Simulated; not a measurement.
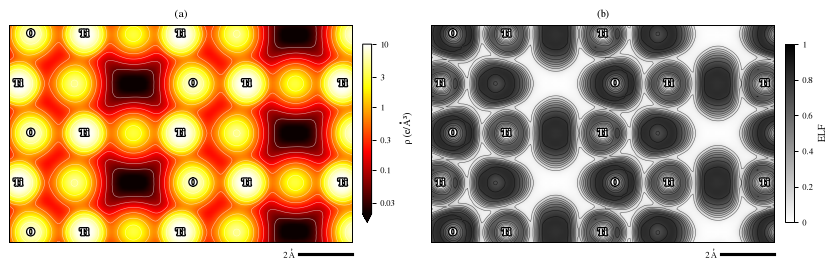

*TiO₂. (a) valence pseudo-density; (b) ELF on the (001) plane of the conventional cell.*

Space group C2/m; a cell that goes back to a database of computed crystals (as listed there, or changed since), not necessarily the ambient phase; computed pressure about −3 GPa in this cell.

The calculation used an electronic-structure code, Kohn-Sham DFT of a periodic cell, r2SCAN with D4, built-in PAW.

Core electrons are frozen (PAW), and the valence fields are smoothed inside the atomic spheres.

> What does the map show?

- The plane passes through Ti and O nuclei.
- Atoms just off the plane (O, 0.4 Å away) can leave unmarked features too.
- Ti–O (1.93 Å): ρ is about 0.75 e/Å³ halfway; the ELF peaks at about 0.80 in the valence shell of O, 0.6 Å from its nucleus, and is about 0.20 at the midpoint: no localised pair shows between them.
- Ti–O (2.02 Å): ρ is about 0.61 e/Å³ halfway; the ELF peaks at about 0.85 in the valence shell of O, 0.6 Å from its nucleus, and is about 0.20 at the midpoint (no shared electron pair shows on this line).
- Between the atoms the lowest density in this plane is 0.01 e/Å³.
- The features right at Ti lie inside the PAW spheres, where the map follows smoothed inner orbitals and isn't to be read closely.

Timing: the r2SCAN+D4 single point behind this (12 atoms in its input) took 63 s on 2 threads of Arm Neoverse V1, with a peak memory of 1.2 GiB. The command was `dft run input.yaml --threads 2 --pin off --max-ram 5120MiB --backend cpu --events-out ev --progress --plain --runs-dir out`. The host was shared, so the time is rough. The program was a development build.
